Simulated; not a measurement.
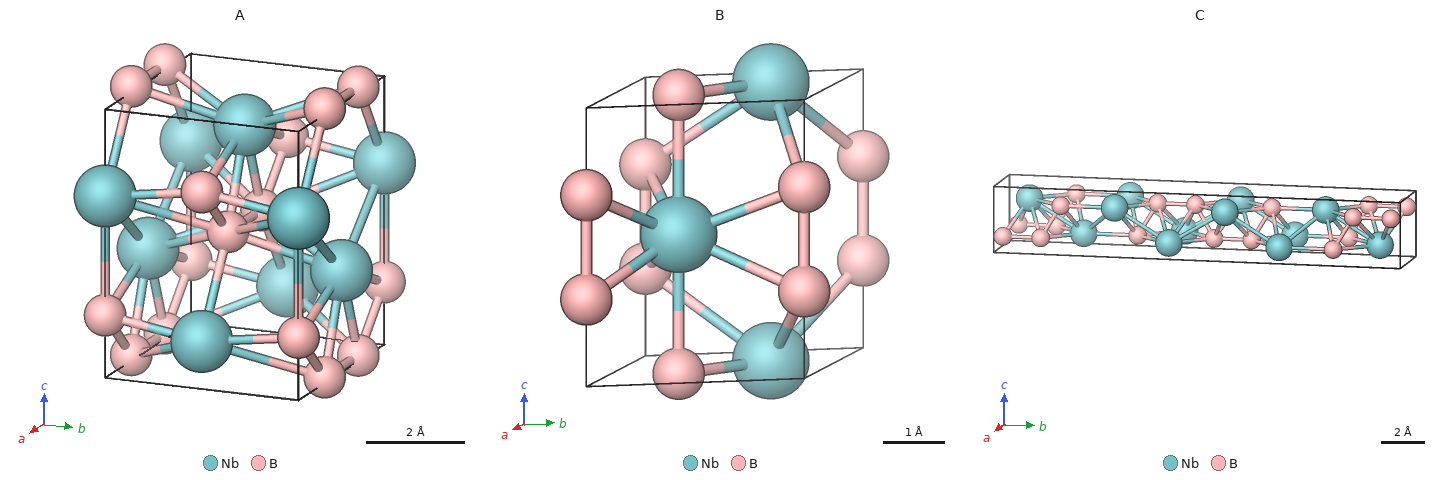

Three structures of Nb$_{2}$B$_{3}$, each relaxed to rest (conventional cells in solid outline, small ones repeated, each panel with its own scale). Method: DFT PBE, scalar-relativistic, plane waves, PAW, without spin polarisation.

### Give the type and space group of each panel.

A: 10 atoms a cell on a base-centred orthorhombic lattice, Amm2; B: 5 atoms a cell on a primitive hexagonal lattice, P-6m2; C: 20 atoms a cell on a base-centred orthorhombic lattice, Cmcm.

### Rank them by energy, lowest first.

C, then A (+629 meV/atom) and B (+925 meV/atom), energies at zero smearing.

### Collect the results in a table.

| panel | structure | E − E(lowest) (meV/atom) | volume (Å³/atom) | gap (eV) |
| --- | --- | --- | --- | --- |
| C | Cmcm | 0 | 10.1 | metal |
| A | Amm2 | 629 | 11.1 | metal |
| B | P-6m2 | 925 | 11.4 | metal |

Some of these may be structure types tried for this composition rather than known phases, and the most stable form need not be among them. Gaps are taken on the k-mesh or band path of each run.

Run times: 3 timed runs behind this (PBE cell relaxation; inputs of 5 to 10 atoms) took 43 s to 4.2 min of wall time each, on one thread of AMD EPYC 7R43 (Zen 3) or Intel Xeon 6975P-C (Granite Rapids). The hosts were shared, so the times are rough. The program was a development build.
